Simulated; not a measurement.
Structure data:

```cif
data_structure
_symmetry_space_group_name_H-M 'P 63/m m c'
_symmetry_Int_Tables_number 194
_cell_length_a 5.7553
_cell_length_b 5.7553
_cell_length_c 4.6541
_cell_angle_alpha 90.000
_cell_angle_beta 90.000
_cell_angle_gamma 120.000
_cell_volume 133.51
loop_
_atom_site_label
_atom_site_type_symbol
_atom_site_symmetry_multiplicity
_atom_site_Wyckoff_symbol
_atom_site_fract_x
_atom_site_fract_y
_atom_site_fract_z
_atom_site_occupancy
Ti1 Ti 6 h 0.83021 0.16979 0.25000 1
Al1 Al 2 c 0.33333 0.66667 0.25000 1
```

### Summarise the structure in words.

Chemical formula Ti₃Al. It is primitive hexagonal, space group P6_3/mmc (No. 194). With Z = 2, the cell contains 6 Ti, 2 Al. Ti is coordinated by eight Ti and four Al in an anticuboctahedral arrangement (2.82 to 2.93 Å to Ti, 2.84 to 2.88 Å to Al). Al bonds to twelve Ti in an anticuboctahedral arrangement at 2.84 to 2.88 Å. The bonds build a three-dimensional framework.

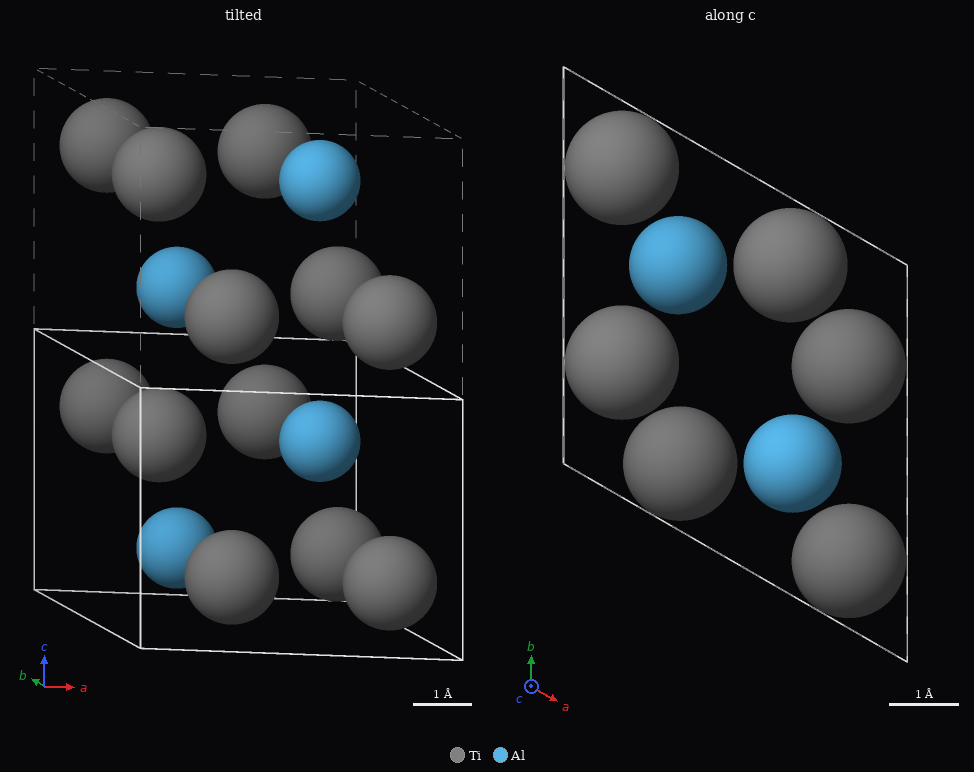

Spheres-only drawing of the structure, looking slightly off an axis and along the c axis. One conventional unit cell is drawn solid; the view covers 1×1×2 cells.

Starting structure: a structure as deposited in the Crystallography Open Database. Earlier steps of the study, as a rule a relaxation of our own, may have changed the cell and positions, so they can lie some per cent off the listed ones. An electronic-structure calculation with the program was run on it.

Timing: the PBE single point behind this (8 atoms in its input) needed 5.1 s on 2 threads of Intel Xeon Platinum 8488C (Sapphire Rapids), with a peak memory of 0.56 GiB. The command was `dft run input.yaml --threads 2 --pin off --max-ram 5120MiB --backend cpu --events-out ev --progress --plain --runs-dir out`. The host was shared, so the time is rough. The program was a development build.
